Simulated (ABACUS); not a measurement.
**NaMgF$_{3}$: 7 runs along one coordinate**

System: NaMgF$_{3}$ (5 atoms in the cell).
Method: Kohn-Sham DFT of a periodic cell, PBE, PseudoDojo NC SR 0.4.1 PBE standard, no spin polarisation (ABACUS 3.10.1).

The 7 runs differ only in the geometry, by an even scaling of the cell at fixed fractional positions. The structure derives from a Materials Project entry.

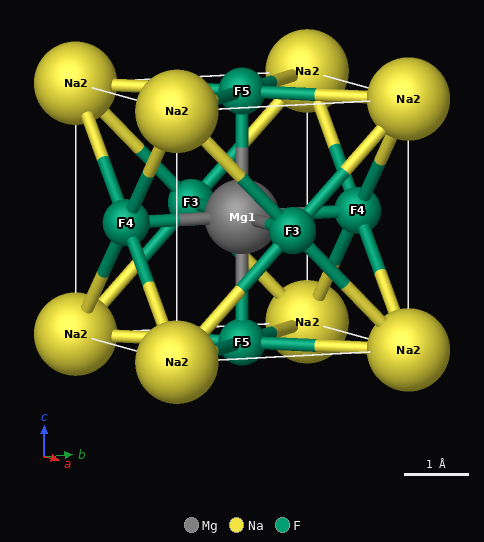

Figure 1. The structure of run 4 (ball-and-stick view of the cell of the calculation, seen slightly off an axis; atoms are numbered from 1 in the order of the input).

**Input of run 4**
```
INPUT_PARAMETERS
suffix              NaMgF3
calculation         scf
basis_type          pw
pseudo_dir          ./
symmetry            1
dft_functional      pbe
ecutwfc             89
pseudo_rcut         10
nspin               1
nbands              24
ks_solver           dav
smearing_method     fd
smearing_sigma      0.00367493
scf_thr             1e-08
scf_nmax            100
mixing_type         broyden
mixing_beta         0.7
cal_force           1
cal_stress          1
kpar                4
```

**File STRU of run 4**
```
ATOMIC_SPECIES
Mg 24.3050 Mg.upf
Na 22.9898 Na.upf
F 18.9984 F.upf

LATTICE_CONSTANT
1.8897261246

LATTICE_VECTORS
3.9508390000 0.0000000000 0.0000000000
0.0000000000 3.9508390000 0.0000000000
0.0000000000 0.0000000000 3.9508390000

ATOMIC_POSITIONS
Direct

Mg
0.0
1
0.5000000000 0.5000000000 0.5000000000 1 1 1

Na
0.0
1
0.0000000000 0.0000000000 0.0000000000 1 1 1

F
0.0
3
0.0000000000 0.5000000000 0.5000000000 1 1 1
0.5000000000 0.0000000000 0.5000000000 1 1 1
0.5000000000 0.5000000000 0.0000000000 1 1 1
```

**File KPT of run 4**
```
K_POINTS
0
Gamma
7 7 7 0 0 0
```

Command:
```bash
OMP_NUM_THREADS=1 mpirun -np 4 abacus > log
```

Lattice vectors (Å) and fractional positions of run 4:
```
   3.950839    0.000000    0.000000
   0.000000    3.950839    0.000000
   0.000000    0.000000    3.950839
Mg  0.500000  0.500000  0.500000
Na  0.000000  0.000000  0.000000
F   0.000000  0.500000  0.500000
F   0.500000  0.000000  0.500000
F   0.500000  0.500000  0.000000
```

Run 2 differs from it as follows:
```diff
-3.9508390000 0.0000000000 0.0000000000
-0.0000000000 3.9508390000 0.0000000000
-0.0000000000 0.0000000000 3.9508390000
+3.8974427382 0.0000000000 0.0000000000
+0.0000000000 3.8974427382 0.0000000000
+0.0000000000 0.0000000000 3.8974427382
```

**Results, with one run withheld**

```tsv
run	volume per atom (Å³)	free energy per atom, from the lowest run given (meV)	pressure (GPa)	gap on the mesh (eV)
1	11.594	11.25	5.02	6.30
2	11.840	?	?	?
3	12.087	1.28	1.57	6.09
4	12.334	0.00	0.10	6.00
5	12.581	0.87	−1.22	5.90
6	12.827	3.67	−2.40	5.81
7	13.074	8.20	−3.47	5.72
```

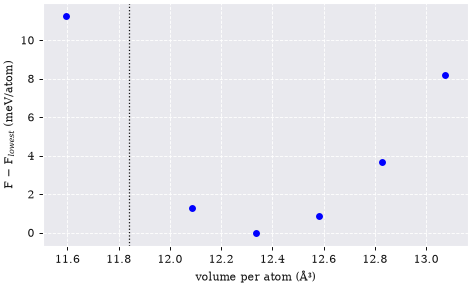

Figure 2. Free energy per atom of the runs given; the dotted line marks run 2.

Estimate the energy of run 2 from the others.

A cubic polynomial in V^(−2/3) (the Birch–Murnaghan form), fitted to the 6 runs given, misses them by at most 0.01 meV per atom. With x = V^(−2/3) − 0.18666 Å⁻², it reads F = 0.033292 − 162.34 x + 1.7096e+05 x² + 1.5313e+05 x³ (meV per atom). At run 2 it gives 4.95 meV per atom, and the run itself gives 4.94. The slope of the fit gives a pressure −dF/dV of 3.21 GPa there, and the run prints 3.20 GPa. The fit has its minimum at 12.353 Å³ per atom, where V d²F/dV² gives 69.1 GPa: the bulk modulus at this level, since symmetry fixes the shape and the positions. The gap on the mesh goes, without turning, from 6.30 eV in run 1 to 5.72 eV in run 7; run 2 has 6.19 eV. These are gaps of this functional on this mesh, which can miss the band edges; they aren't the measured gap.

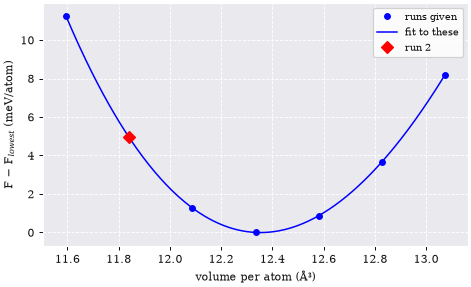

Figure 3. The fit and the withheld run.

**Some lines of the output (run 2)**
```
[...]
             electron number of element F = 7
       total electron number of element F = 21
 E_Fermi        0.4505149954         6.1295709715
 E_Fermi        0.5153432462         7.0116045738
 E_Fermi        0.4970547554         6.7627768920
 E_Fermi        0.4715509375         6.4157796473
 E_Fermi        0.4712649272         6.4118882770
 E_Fermi        0.4719242080         6.4208582529
 E_KS(sigma->0) -358.8098899015      -4881.8590014135
 E_Fermi        0.4719489001         6.4211942057
 final etot is -4881.8590014 eV
 EFERMI = 6.4211942057 eV
 TOTAL-PRESSURE: 32.030885 KBAR
 !FINAL_ETOT_IS -4881.8590014135252204 eV
```

Time and hardware: 7 timed runs behind this (PBE equation of state; inputs of 5 atoms) took 5.2 to 5.6 s of wall time each (median 5.4 s), on 4 MPI ranks of AMD EPYC 9R45 (Zen 5). The hosts were shared, so the times are rough.
